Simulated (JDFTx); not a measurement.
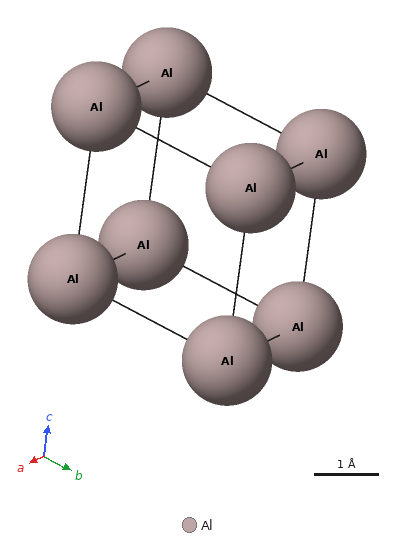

The structure as given in the input (spheres-only view of the cell of the calculation, seen slightly off an axis).

# Al: single-point calculation at one volume of an equation of state

Al (Im-3m, 1 atom in the cell), computed with Kohn-Sham DFT of a periodic cell, PBE, PseudoDojo-SR-PBE-0.5-standard, no spin polarisation (JDFTx 1.7.0 (patched build)).

The structure derives from a Materials Project entry. It belongs to a series of runs on one base structure; here: volume scaled by 1.0.

**Input**
```
lattice \
   -3.0069675285     3.0069675285     3.0069675285 \
    3.0069675285    -3.0069675285     3.0069675285 \
    3.0069675285     3.0069675285    -3.0069675285
coords-type Lattice
ion Al     0.0000000000     0.0000000000     0.0000000000 1

ion-species pseudo/Al.upf
elec-cutoff 20
elec-ex-corr gga-PBE
kpoint-folding 12 12 12
elec-smearing Fermi 0.0018374661
elec-n-bands 6
electronic-SCF nIterations 100 energyDiffThreshold 1e-08
electronic-minimize nIterations 30 energyDiffThreshold 1e-7
forces-output-coords Cartesian

dump-name run.$VAR
dump End Ecomponents EigStats BandEigs Kpoints Forces Stress
```

Command:
```bash
jdftx -c 1 -i Al.in -o Al.out
```

**Output**
```
*************** JDFTx 1.7.0 (patched build) ***************

Input parsed successfully to the following command list (including defaults):
[... the input with its defaults ...]

---------- Setting up symmetries ----------

Found 48 point-group symmetries of the bravais lattice
Found 48 space-group symmetries with basis
Applied RMS atom displacement 0 bohrs to make symmetries exact.

---------- Initializing the Grid ----------
R =
[     -3.00697      3.00697      3.00697  ]
[      3.00697     -3.00697      3.00697  ]
[      3.00697      3.00697     -3.00697  ]
unit cell volume = 108.754
G =
[ -1.52941e-17    1.04477    1.04477  ]
[    1.04477 -1.52941e-17    1.04477  ]
[    1.04477    1.04477 -1.52941e-17  ]
Minimum fftbox size, Smin = [  24  24  24  ]
Chosen fftbox size, S = [  24  24  24  ]

---------- Exchange Correlation functional ----------
Initalized PBE GGA exchange.
Initalized PBE GGA correlation.

---------- Setting up pseudopotentials ----------
Width of ionic core gaussian charges (only for fluid interactions / plotting) set to 0

Reading pseudopotential file 'pseudo/Al.upf':
  'Al' pseudopotential, 'PBE' functional
  Generated using ONCVPSP code by D. R. Hamann
  3 valence electrons, 2 orbitals, 6 projectors, 1001 radial grid points, with lMax = 2
    3S    l: 0   occupation:  2.0   eigenvalue: -0.284914
    3P    l: 1   occupation:  1.0   eigenvalue: -0.099668
  Core radius for overlap checks: 1.74 bohrs.

Initialized 1 species with 1 total atoms.

Folded 1 k-points by 12x12x12 to 1728 k-points.

---------- Setting up k-points, bands, fillings ----------
Reduced to 72 k-points under symmetry.
Computing the number of bands and number of electrons
Calculating initial fillings.
nElectrons:   3.000000   nBands: 6   nStates: 72

----- Setting up reduced wavefunction bases (one per k-point) -----
average nbasis = 464.670 , ideal nbasis = 464.606

---------- Setting up ewald sum ----------
Optimum gaussian width for ewald sums = 1.877486 bohr.
Real space sum over 2197 unit cells with max indices [  6  6  6  ]
Reciprocal space sum over 2197 terms with max indices [  6  6  6  ]

---------- Allocating electronic variables ----------
Initializing wave functions:  linear combination of atomic orbitals
Note: number of bands (6) exceeds available atomic orbitals (4)
Al pseudo-atom occupations:   s ( 2 )  p ( 1 )
	FillingsUpdate:  mu: +0.319379885  nElectrons: 3.000000
LCAOMinimize: Iter:   0  F: -2.0598394995531253  |grad|_K:  1.249e-04  alpha:  1.000e+00
	FillingsUpdate:  mu: +0.319415261  nElectrons: 3.000000
LCAOMinimize: Iter:   1  F: -2.0598591721341197  |grad|_K:  5.688e-07  alpha:  9.720e-01  linmin:  1.291e-01  cgtest: -9.324e-01
	FillingsUpdate:  mu: +0.319415265  nElectrons: 3.000000
LCAOMinimize: Iter:   2  F: -2.0598591721797357  |grad|_K:  5.367e-07  alpha:  9.734e-01  linmin:  2.030e-04  cgtest:  9.435e-01
	FillingsUpdate:  mu: +0.319415112  nElectrons: 3.000000
LCAOMinimize: Iter:   3  F: -2.0598591725414299  |grad|_K:  1.071e-09  alpha:  9.692e-01  linmin:  1.113e-01  cgtest: -8.089e-01
LCAOMinimize: Converged (|Delta F|<1.000000e-06 for 2 iters).

-------- Electronic minimization -----------
Will mix electronic density at each iteration.
	FillingsUpdate:  mu: +0.319415112  nElectrons: 3.000000
	FillingsUpdate:  mu: +0.300318013  nElectrons: 3.000000
SCF: Cycle:  0   F: -2.086395656408379   dF: -2.654e-02   |Residual|: 7.458e-03   |deigs|: 6.739e-01
	FillingsUpdate:  mu: +0.300045385  nElectrons: 3.000000
SCF: Cycle:  1   F: -2.086640730981626   dF: -2.451e-04   |Residual|: 4.044e-03   |deigs|: 1.207e-02
	FillingsUpdate:  mu: +0.299929015  nElectrons: 3.000000
SCF: Cycle:  2   F: -2.086658235973383   dF: -1.750e-05   |Residual|: 3.166e-04   |deigs|: 2.463e-03
	FillingsUpdate:  mu: +0.299918092  nElectrons: 3.000000
SCF: Cycle:  3   F: -2.086659419150584   dF: -1.183e-06   |Residual|: 1.058e-04   |deigs|: 6.740e-04
	FillingsUpdate:  mu: +0.299915644  nElectrons: 3.000000
SCF: Cycle:  4   F: -2.086659779824095   dF: -3.607e-07   |Residual|: 1.425e-05   |deigs|: 5.892e-04
	FillingsUpdate:  mu: +0.299915806  nElectrons: 3.000000
SCF: Cycle:  5   F: -2.086659842759235   dF: -6.294e-08   |Residual|: 9.784e-06   |deigs|: 3.807e-04
	FillingsUpdate:  mu: +0.299916366  nElectrons: 3.000000
SCF: Cycle:  6   F: -2.086659862120444   dF: -1.936e-08   |Residual|: 1.586e-06   |deigs|: 6.601e-04
	FillingsUpdate:  mu: +0.299916285  nElectrons: 3.000000
SCF: Cycle:  7   F: -2.086659865803071   dF: -3.683e-09   |Residual|: 1.769e-06   |deigs|: 5.034e-04
	FillingsUpdate:  mu: +0.299916356  nElectrons: 3.000000
SCF: Cycle:  8   F: -2.086659867069493   dF: -1.266e-09   |Residual|: 9.514e-07   |deigs|: 1.774e-04
SCF: Converged (|Delta E|<1.000000e-08 for 2 iters).

Setting wave functions to eigenvectors of Hamiltonian

# Stress tensor in Cartesian coordinates [Eh/a0^3]:
[ -0.000122079            0            0  ]
[            0 -0.000122079            0  ]
[            0            0 -0.000122079  ]

# Ionic positions in lattice coordinates:
ion Al   0.000000000000000   0.000000000000000   0.000000000000000 1

# Forces in Cartesian coordinates:
force Al   0.000000000000000   0.000000000000000   0.000000000000000 1

# Energy components:
   Eewald =       -2.7231006599792211
       EH =        0.0024209264917420
     Eloc =        0.2450086732202047
      Enl =        0.3843881473280261
      Exc =       -1.0889615580626777
 Exc_core =        0.2269453042824520
       KE =        0.8667908789590915
-------------------------------------
     Etot =       -2.0865082877603829
       TS =        0.0001515793091100
-------------------------------------
        F =       -2.0866598670694927

IonicMinimize: Iter:   0  F: -2.086659867069493  |grad|_K:  0.000e+00
IonicMinimize: Converged (|grad|_K<1.000000e-04).

#--- Lowdin population analysis ---
# oxidation-state Al +0.048

Dumping 'run.eigStats' ...
	eMin: -0.114741 at state 0 ( [ +0.000000 +0.000000 +0.000000 ] spin 0 )
	HOMO: +0.298306 at state 64 ( [ +0.250000 -0.416667 -0.416667 ] spin 0 )
	mu  : +0.299916
	LUMO: +0.300514 at state 30 ( [ +0.083333 +0.250000 +0.333333 ] spin 0 )
	eMax: +1.157315 at state 57 ( [ +0.250000 +0.250000 +0.250000 ] spin 0 )
	HOMO-LUMO gap: +0.002208
	Optical gap  : +0.027086 at state 29 ( [ +0.083333 +0.250000 +0.250000 ] spin 0 )
Done!
```

**Summary**

| quantity | value |
| --- | --- |
| outcome | converged |
| space group (tolerance 0.01 Å) | Im-3m (229) |
| electrons treated | 3 |
| free energy | −56.7809 eV |
| Fermi energy | 8.161 eV |
| gap on the k-point mesh | none (metallic) |
| pressure | 3.59 GPa |
| largest force (length of the vector) | under 0.001 eV/Å |
| hardware | 1 thread of Arm Neoverse V1, 24 GiB of memory available, shared host |
| wall time | 8.4 s |
| peak memory | 0.05 GiB |
